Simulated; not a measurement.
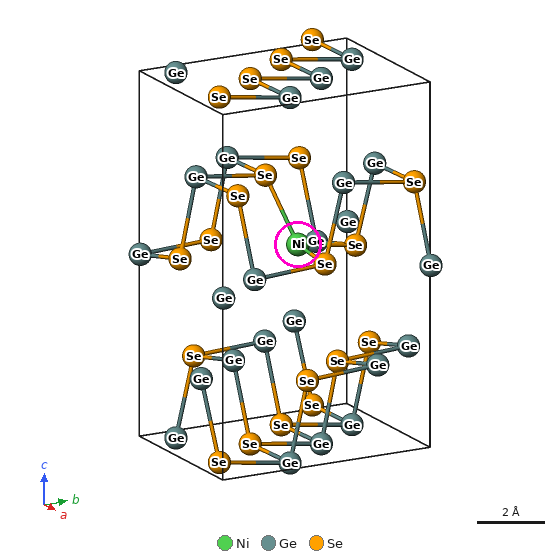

Ball-and-stick representation of a periodic structure, projected slightly off an axis. The parallelepiped is the supercell. The host is GeSe, in a cell of 32 sites, and the cell is neutral. A ring marks the defect's site.

> How does this supercell depart from the perfect host?

Nickel on a germanium site (a substitutional impurity). It is bonded to three Se in a trigonal pyramidal arrangement at about 2.3 Å.

Computational set-up: DFT PBE, scalar-relativistic, plane waves, PAW, 420 eV cutoff, a 2×2×2 mesh of k-points, Gaussian smearing of 0.01 eV, collinear spins.

> Is a magnetic moment found?

Yes, 2.0 μB in the cell.

The atoms were relaxed in the host's cell with DFT PBE, scalar-relativistic, plane waves, PAW.

The PBE relaxation behind this (32 atoms in its input) took 22 min of wall time on 4 threads of Arm Neoverse V1, with a peak memory of 4.7 GiB. The machine was shared with other jobs. The program was a development build.
